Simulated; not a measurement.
**NaBiW$_{2}$O$_{8}$: density, localisation and related maps**

Input

```
crystal:
  lattice:
    - [-2.6346618864, 2.6346618864, 5.6758374766]
    - [2.6346618864, -2.6346618864, 5.6758374766]
    - [2.6346618864, 2.6346618864, -5.6758374766]
  atoms:
    - { symbol: Na, position: [0.5, 0.5, 0.0] }
    - { symbol: Bi, position: [0.25, 0.75, 0.5] }
    - { symbol: W, position: [0.0, 0.0, 0.0] }
    - { symbol: W, position: [0.75, 0.25, 0.5] }
    - { symbol: O, position: [0.6736477506, 0.0630711605, 0.9134850527] }
    - { symbol: O, position: [0.1495861078, 0.760162698, 0.0865149473] }
    - { symbol: O, position: [0.5056141261, 0.9263533302, 0.1016094837] }
    - { symbol: O, position: [0.8247438465, 0.4040046424, 0.8983905163] }
    - { symbol: O, position: [0.0736466698, 0.1752561535, 0.579260796] }
    - { symbol: O, position: [0.5959953576, 0.4943858739, 0.420739204] }
    - { symbol: O, position: [0.239837302, 0.3263522494, 0.3894234099] }
    - { symbol: O, position: [0.9369288395, 0.8504138922, 0.6105765901] }
basis:
  ecutwfc: 420
kpoints:
  mp_grid: { grid: [6, 6, 6] }
  band_path:
    path:
      - [[0.0, 0.0, 0.0], [0.0, 0.0, 0.5], [0.25, 0.25, 0.25], [0.0, 0.5, 0.0], [0.0, 0.0, 0.0], [0.5, 0.5, -0.5], [0.30386788, 0.69613212, -0.30386788]]
      - [[-0.30386788, 0.30386788, 0.30386788], [0.0, 0.0, 0.0]]
      - [[0.0, 0.0, 0.5], [-0.10773576, 0.10773576, 0.5]]
      - [[0.5, 0.5, -0.10773576], [0.5, 0.5, -0.5]]
    npoints: 10
hamiltonian:
  xc: pbesol
scf:
  occupations: { method: gaussian, width: 0.02 }
  n_extra_bands: 30
output:
  forces: true
  stress: true
  eigenvalues: true
  populations: true
  dos: { projected: true, de: 0.02, nscf_kmesh: { grid: [9, 9, 9] } }
  bader: false
  write_density: true
  write_potential: true
  elf: true
  volumetric_format: npy
```

Command:

```sh
dft run input.yaml --threads 4 --pin off --max-ram 10240MiB --backend cpu --events-out ev --progress --plain --runs-dir out
```

Below, planes, directions and counts refer to the conventional cell (a = 5.27 Å, b = 5.27 Å, c = 11.35 Å, α = 90.00°, β = 90.00°, γ = 90.00°).

Space group I-4; a cell that goes back to a database of computed crystals (as listed there, or changed since), not necessarily the ambient phase.

The calculation used DFT PBEsol, scalar-relativistic, plane waves, PAW.

In a PAW calculation such maps are meaningful between the atoms, not at the nuclei.

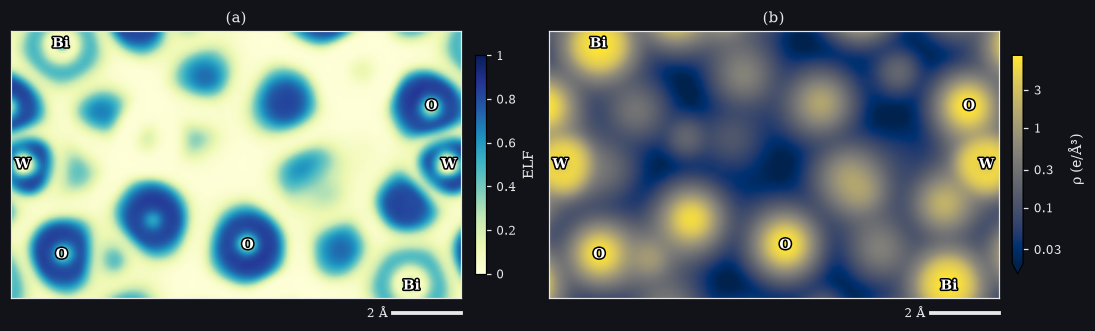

Figure 1. (a) ELF; (b) valence charge density (pseudo) on the (111) plane of the conventional cell.

**Interpret the plot.**

- The section cuts through Bi, W and O sites.
- Atoms just off the plane (Na, 0.9 Å away, W, 0.9 Å away and O, 0.3 Å away) can leave unmarked features too.
- W–O (1.79 Å): ρ is about 1.6 e/Å³ halfway; the ELF peaks at about 0.75 in the valence shell of O, 0.5 Å from its nucleus, and drops to about 0.30 between the two atoms.
- Between the atoms the lowest density in this plane is 0.02 e/Å³.
- The features right at Bi and W lie inside the PAW spheres, where the map follows smoothed inner orbitals and isn't to be read closely.

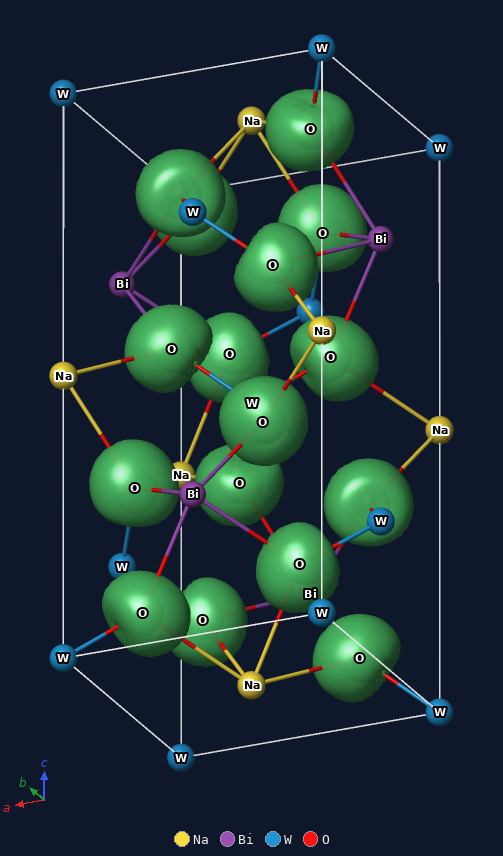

Figure 2. Isosurface of the ELF at 0.75 (green), seen at an oblique angle. Only the valence region is drawn (cores and ρ < 0.01 e/Å³ removed). Sticks mark near contacts.

**What do the ELF domains correspond to?**

The surface consists of 16 regions wrapped around O (the valence shell of each), counted in one cell of 24 atoms. Any copies at cell faces, edges or corners count once. Along the contacts the grid gives the following. Bi–O (2.43 Å): the ELF is about 0.20 at the midpoint; no shared electron pair shows on this line.

**Metal or insulator at this level of theory?**

It is gapped, with a Kohn–Sham gap of 3.0 eV at the computed k-points (the band edges may lie off the mesh, which would make the gap smaller).

The PBEsol single point behind this (12 atoms in its input) took 50 s of wall time on 4 threads of Intel Xeon Platinum 8488C (Sapphire Rapids), with a peak memory of 1.2 GiB. The host was shared, so the time is rough. The program was a development build.
